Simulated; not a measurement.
**Energy of KMgF₃ along an even scaling of the cell**

System: KMgF₃ (Pm-3m, 5 atoms in the cell).
Method: Kohn-Sham DFT of a periodic cell, PBEsol, built-in PAW, no spin polarisation.

The 6 runs differ only in the geometry, by an even scaling of the cell at fixed fractional positions. The structure derives from an entry of the Crystallography Open Database.

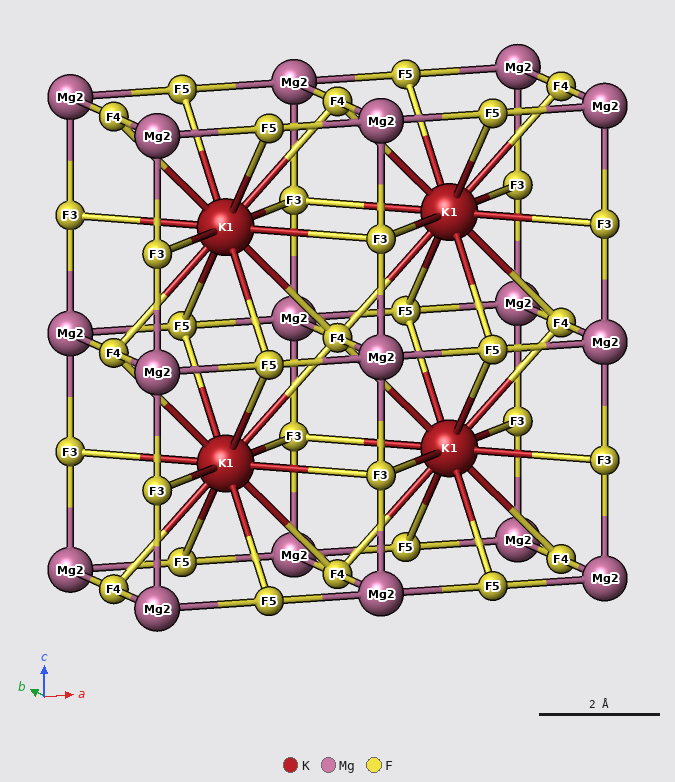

Figure 1. The structure of run 4 (ball-and-stick view of the cell of the calculation, repeated 2 × 1 × 2, seen slightly off an axis; atoms are numbered from 1 in the order of the input).

**Input of run 4**
```yaml
crystal:
  lattice:
    - [4.012297458, 0.0, 0.0]
    - [0.0, 4.012297458, 0.0]
    - [0.0, 0.0, 4.012297458]
  atoms:
    - { symbol: K, position: [0.5, 0.5, 0.5] }
    - { symbol: Mg, position: [0.0, 0.0, 0.0] }
    - { symbol: F, position: [0.0, 0.0, 0.5] }
    - { symbol: F, position: [0.0, 0.5, 0.0] }
    - { symbol: F, position: [0.5, 0.0, 0.0] }
hamiltonian:
  xc: pbesol
  pseudopotentials: { kind: paw }
kpoints:
  mp_grid: { grid: [7, 7, 7] }
scf:
  occupations: { method: fermi_dirac, width: 0.05 }
output:
  forces: true
  stress: true
  eigenvalues: true
```

Command:
```bash
dft run input.yaml --threads 2 --pin off --max-ram 5632MiB --backend cpu --events-out ev --progress --plain --runs-dir out
```

Run 2 differs from it as follows:
```diff
-    - [4.012297458, 0.0, 0.0]
-    - [0.0, 4.012297458, 0.0]
-    - [0.0, 0.0, 4.012297458]
+    - [3.9320298828, 0.0, 0.0]
+    - [0.0, 3.9320298828, 0.0]
+    - [0.0, 0.0, 3.9320298828]
```

**Results, with one run withheld**

```csv
run,volume per atom (Å³),"free energy per atom, from the lowest run given (meV)",pressure (GPa),gap on the mesh (eV)
1,11.905,12.56,5.54,7.66
2,12.159,?,?,?
3,12.412,1.06,1.86,7.33
4,12.918,0.00,−1.09,7.03
5,13.172,2.73,−2.34,6.90
6,13.425,7.35,−3.47,6.76
```

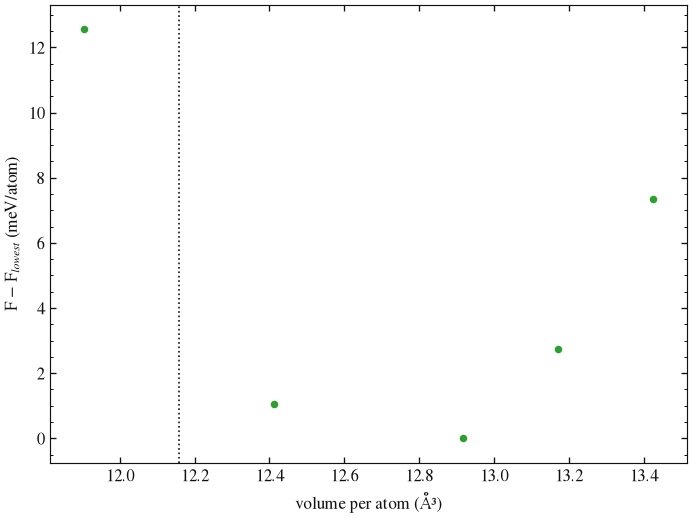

Figure 2. Free energy per atom of the runs given; the dotted line marks run 2.

What should run 2 give?

A cubic polynomial in V^(−2/3) (the Birch–Murnaghan form), fitted to the 5 runs given, misses them by under 0.01 meV per atom. With x = V^(−2/3) − 0.18326 Å⁻², it reads F = −0.67458 − 101.95 x + 1.918e+05 x² + 1.909e+05 x³ (meV per atom). At run 2 it gives 5.35 meV per atom, and the run itself gives 5.37. The slope of the fit gives a pressure −dF/dV of 3.60 GPa there, and the run prints 3.60 GPa. The fit has its minimum at 12.719 Å³ per atom, where V d²F/dV² gives 72.4 GPa: the bulk modulus at this level, since symmetry fixes the shape and the positions. The gap on the mesh goes, without turning, from 7.66 eV in run 1 to 6.76 eV in run 6; run 2 has 7.49 eV. These are gaps of this functional on this mesh, which can miss the band edges; they aren't the measured gap.

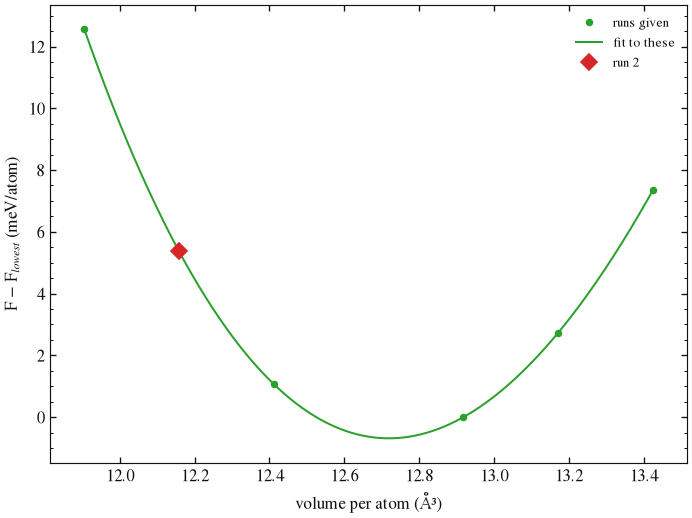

Figure 3. The fit and the withheld run.

**Output, shortened to warnings, some set-up lines, iterations and results (run 2)**
```
Basis set: ecut = 420 eV, 1213 PW (Γ), exchange–correlation on 54×54×54 points (8 copies of the dense FFT grid, shifted against one another)
Symmetry: 48 space group operations
k-points: 20 of 343
Initial density: superposition of atomic densities (neutral atoms: chi_scale 0, normalization atom), corrected by the library's trained network
[...]
SCF iter   1: F=—  HF=-5837.486437 eV  |F-HF|=—  |Δ(HF+E_count)|=         —  Δρ=1.40e-2  dr2=7.32e-2  ethr=1.77e-3  ⟨swp⟩=6.0  Hψ=2453  notcnv=0
SCF iter   2: F=—  HF=-5837.462919 eV  |F-HF|=—  |Δ(HF+E_count)|=   2.35e-2  Δρ=2.32e-3  dr2=1.28e-3  ethr=1.83e-4  ⟨swp⟩=2.0  Hψ=1034  notcnv=0  defer=19
SCF iter   3: F=—  HF=-5837.462691 eV  |F-HF|=—  |Δ(HF+E_count)|=   2.28e-4  Δρ=9.56e-4  dr2=3.48e-4  ethr=3.19e-6  ⟨swp⟩=2.6  Hψ=910  notcnv=0
SCF iter   4: F=—  HF=-5837.462730 eV  |F-HF|=—  |Δ(HF+E_count)|=   3.84e-5  Δρ=3.07e-4  dr2=3.64e-5  ethr=8.71e-7  ⟨swp⟩=2.1  Hψ=552  notcnv=0
SCF iter   5: F=—  HF=-5837.462705 eV  |F-HF|=—  |Δ(HF+E_count)|=   2.49e-5  Δρ=4.66e-5  dr2=1.07e-6  ethr=9.09e-8  ⟨swp⟩=2.0  Hψ=778  notcnv=0
SCF iter   6: F=-5837.462706 eV  HF=-5837.462706 eV  |F-HF|=7.10e-8  |Δ(HF+E_count)|=   1.00e-6  Δρ=7.65e-6  dr2=2.70e-8  ethr=2.50e-10  ⟨swp⟩=5.9  Hψ=2214  notcnv=0
SCF 1 converged in 6 iterations: F = -5837.462706 eV  dr2 = 2.70e-8
SCF converged after 6 iterations
Free energy (F): -5837.462706 eV
Harris-Foulkes:  -5837.462706 eV  (|F-HF|=7.10e-8)
Internal energy: -5837.462706 eV  (E = F + TS)
E sigma→0 (E₀):  -5837.462706 eV
Fermi energy:    6.949730 eV
--- Per-component energies (eV) ---
  E_band       = -484.237183
  E_kinetic    = 955.640515
  E_local      = -3671.394659  (includes V_loc(G=0)·N_el)
  E_nonlocal   = 330.760247
  E_hartree    = 1331.877516
  E_xc         = -401.550444
  E_vxc        = -509.805590  (∫ρ·V_xc dr)
  E_paw        = -1624.171146  (= ΣΔE_a)
  E_vpaw       = -253.204113  (= ΣTr[D̂ρ^β])
  E_aug_tail   = 0.006083  (compensation charges beyond the density's cutoff)
  E_ewald      = -2758.924894
  E_core_change = 0.294075  (= ΣΔE_core)
  E_smearing   = -0.000000  (= −TS)
  E_closure    = -0.000000  (closes the sum)
  Σ components = -5837.462706   (vs F -5837.462706, Δ=0.00e0)
--- Forces (eV/Å), atoms counted from 1 ---
  atom   1  K      0.00000000     0.00000000     0.00000000
  atom   2  Mg     0.00000000     0.00000000     0.00000000
  atom   3  F      0.00000000    -0.00000000     0.00000000
  atom   4  F      0.00000000     0.00000000     0.00000000
  atom   5  F     -0.00000000    -0.00000000     0.00000000
  max |Σ_I F_I| component: 2.73e-29 eV/Å
--- Stress (GPa, compression-positive) ---
        3.600332       0.000000       0.000000
        0.000000       3.600332       0.000000
        0.000000       0.000000       3.600332
  P = ⅓ Tr σ = 3.6003 GPa (36.003 kbar)
```

Timing: 6 timed runs behind this (PBEsol single point; inputs of 5 atoms) took 0.55 to 0.66 s of wall time each (median 0.62 s), on 2 threads of Intel Xeon 6975P-C (Granite Rapids). The hosts were shared with other jobs. The program was a development build.
